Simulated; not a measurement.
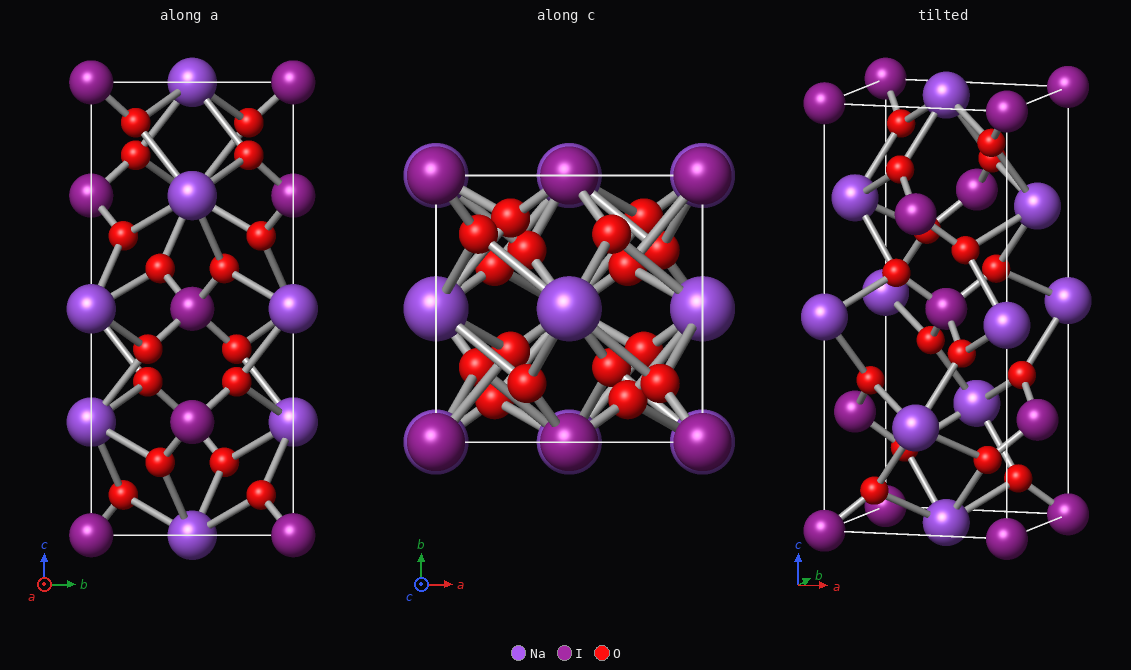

A ball-and-stick rendering, viewed along the a axis, along the c axis and slightly off an axis. Lines trace the edges of the conventional unit cell.

The box has a = 5.32 Å, b = 5.32 Å, c = 11.93 Å, α = 90.00°, β = 90.00°, γ = 90.00°.

### Read off the composition.

NaIO₄. The cell holds 4 Na, 4 I, 16 O, counting shared atoms by their share.

### State the lattice type.

Body-centred tetragonal.

### Describe the environment of the I atoms.

Each I has four O in a tetrahedral arrangement at about 1.8 Å.

Provenance: a structure as deposited in the Crystallography Open Database. Earlier steps of the study may have refined or changed the cell and positions. It went into a calculation with the program.

At this level of theory the cell isn't at rest (force components up to 0.7 eV/Å), so its distances can differ from those at equilibrium, the more so the softer the solid.

The run behind this (12 atoms in its input) needed 11 s on one thread of AMD EPYC 9R45 (Zen 5). Launch command: `dft run input.yaml --threads 1 --pin off --max-ram 2560MiB --backend cpu --events-out ev --progress --plain --runs-dir out`. The host was shared, and the program was a development build.
